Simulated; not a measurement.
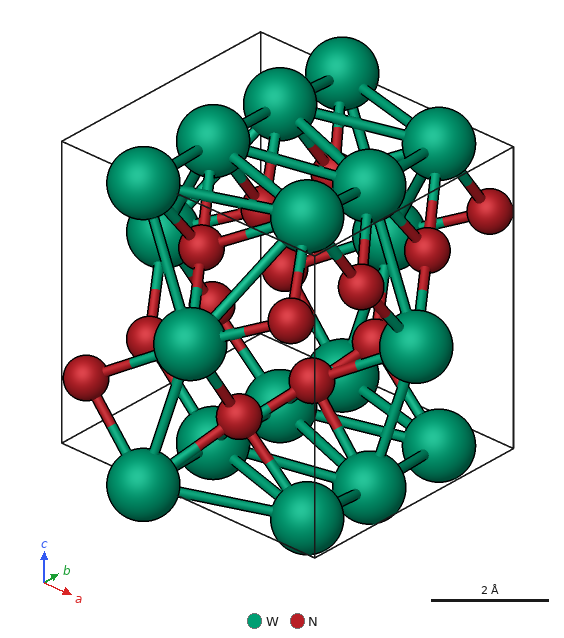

Shown here is a ball-and-stick view of the crystal, taken slightly off an axis. Lines trace the edges of the conventional unit cell.

Characterise what is shown.

The solid is W₂N₃. It is base-centred monoclinic, space group Cm (No. 8). With Z = 4, the cell contains 8 W, 12 N. Taking every contact within bonding distance, one finds W 10 to 14 (mean 12.5) and N 4.

It goes back to a structure listed in the Materials Project. It is drawn as it came out of a relaxation with DFT r2SCAN, scalar-relativistic, plane waves, PAW.

Cost: the r2SCAN cell relaxation behind this (10 atoms in its input) took 9.6 min (wall time) on 2 threads of Arm Neoverse V2, with a peak memory of 1.1 GiB. The host was shared, and the program was a development build.
